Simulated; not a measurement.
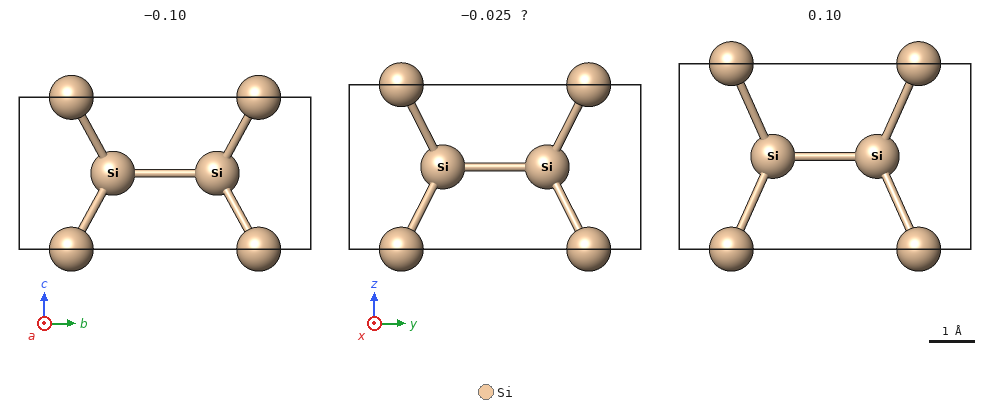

Crystalline Si (I4/mmm): the cell is strained along z alone, with the atoms kept at their fractional coordinates. x, y and z are the Cartesian axes of the input. Style: ball-and-stick. Shown: the conventional cell (2 times the calculation's cell), along the a axis. Lengths and directions refer to the drawn axes.

Level of theory: DFT LDA, scalar-relativistic, plane waves, PAW. Settings: plane-wave cutoff 420 eV; k-point mesh 10 × 10 × 10; occupations gaussian; smearing width 0.03 eV; no spin polarisation. Energies (free energies at the smearing named) are counted from the relaxed crystal.

```json
{"strain": "−0.1000", "E − E(ref) (meV/atom)": "176.9"}
{"strain": "−0.0750", "E − E(ref) (meV/atom)": "94.3"}
{"strain": "−0.0500", "E − E(ref) (meV/atom)": "39.5"}
{"strain": "−0.0250", "E − E(ref) (meV/atom)": "?"}
{"strain": "0.0000", "E − E(ref) (meV/atom)": "0.0"}
{"strain": "0.0250", "E − E(ref) (meV/atom)": "8.5"}
{"strain": "0.0500", "E − E(ref) (meV/atom)": "31.5"}
{"strain": "0.0750", "E − E(ref) (meV/atom)": "66.5"}
{"strain": "0.0875", "E − E(ref) (meV/atom)": "87.7"}
{"strain": "0.1000", "E − E(ref) (meV/atom)": "111.2"}
```

### Estimate the missing energy from the other rows, and compare with the calculation.

A straight line between the two neighbours gives 19.8 meV/atom. A cubic through the four nearest rows (−0.0750, −0.0500, 0.0000, 0.0250) gives, with Lagrange weights, (−0.1667)(94.3) + (0.6667)(39.5) + (0.6667)(0.0) + (−0.1667)(8.5) = 9.2 meV/atom. The calculation gives 9.3 meV/atom, so the cubic is 0.1 meV/atom too low and the straight line 10.5 meV/atom too high, as the curve bends upwards here.

The whole profile:

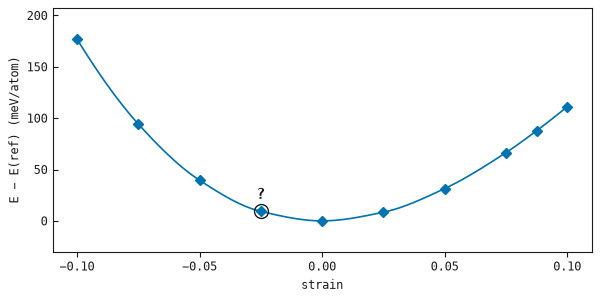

Run times: 10 of the runs behind this (LDA single point; inputs of 4 atoms) took 7 to 17 s of wall time each (median 15 s), on 1 to 2 threads of AMD EPYC (Zen 3) or Intel Xeon at 2.5 GHz (Skylake/Cascade Lake). Launch command of the longest: `dft run input.yaml --threads 1 --pin off --max-ram 2560MiB --backend cpu --events-out ev --progress --plain --runs-dir out`. The hosts were shared, so the times are rough. The program was a development build.
